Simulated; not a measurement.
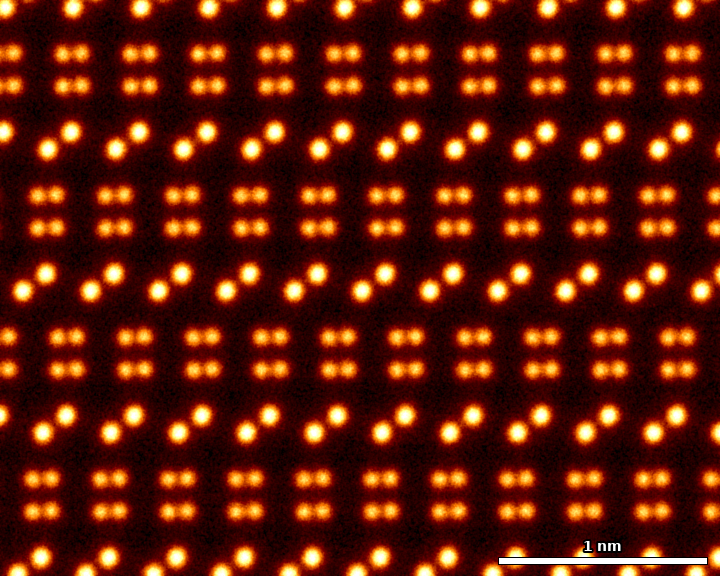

Dark-field STEM-like image of Si (C2/m, No. 12) along [011]. The image is simulated as a sum over atoms of Z^1.7, blurred by a 0.61 Å probe (no channelling). The probe carries 25 % of its weight in a tail 2.5 times as wide. The display is stretched by a gamma of 0.65; percentages refer to the linear signal. Shot noise was added.

One planar defect was built into the perfect crystal by geometry alone, without relaxation. Host structure: the end point of a relaxation with DFT r2SCAN, scalar-relativistic, plane waves, PAW.

**Where does the periodic pattern break, and how?**

A planar fault (a stacking fault) runs horizontally about 15 Å below the top edge. The part above it is shifted along the boundary by 1/3 of the 3.29 Å repeat of the rows (1.1 Å to the right, the same as 2.2 Å to the left); both parts keep the same orientation.

Cost: the r2SCAN cell relaxation behind this (8 atoms in its input) took 88 s of wall time on 4 threads (processor not recorded). The program was a development build.
